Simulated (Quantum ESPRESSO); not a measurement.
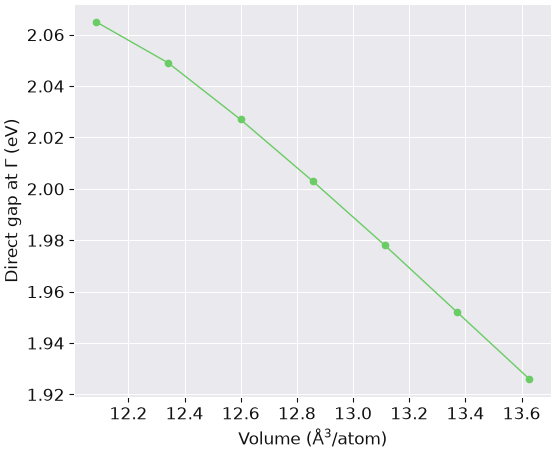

Direct gap at Γ.

System: BaTiO3, space group P4mm, 5 atoms in the cell. The cell is scaled at fixed shape and fractional positions. At 12.86 Å³/atom, a = 4.000 Å, c = 4.018 Å (tetragonal axes). Computed with Quantum ESPRESSO 7.5: LDA, GBRV 1.5 LDA, no spin polarisation, no spin-orbit coupling, 7×7×7 k mesh, 612 eV cutoff.

Q: How does this gap move from 12.08 Å³/atom to 13.63 Å³/atom?

A: Γ falls by 0.13 eV.

Q: What is the deformation potential dE/d ln V?

A: A straight line against ln V has a slope of −1.2 eV at Γ.

The values:
| volume | Γ (eV) | pressure (GPa) |
| --- | --- | --- |
| 12.08 Å³/atom | 2.06 | 4.1 |
| 12.34 Å³/atom | 2.05 | −0.2 |
| 12.60 Å³/atom | 2.03 | −4.0 |
| 12.86 Å³/atom | 2.00 | −7.3 |
| 13.11 Å³/atom | 1.98 | −10.4 |
| 13.37 Å³/atom | 1.95 | −13.0 |
| 13.63 Å³/atom | 1.93 | −15.4 |

The smallest gap on the k mesh is 1.96, 1.92, 1.88, 1.83, 1.79, 1.75 and 1.71 eV in turn; it lies up to 0.22 eV under the lowest value plotted. LDA, GGA and most meta-GGA functionals understate gaps. A mesh with an odd division misses points of the zone boundary, where a smaller gap can lie.

Wall times with 5 atoms in the input: LDA single point (6 runs), 17 to 21 s each on 2 MPI ranks of Intel Xeon 6975P-C (Granite Rapids); LDA band structure, 1.8 min on one thread of Arm Neoverse V1. This isn't a like-for-like benchmark. The hosts were shared, so the times are rough.
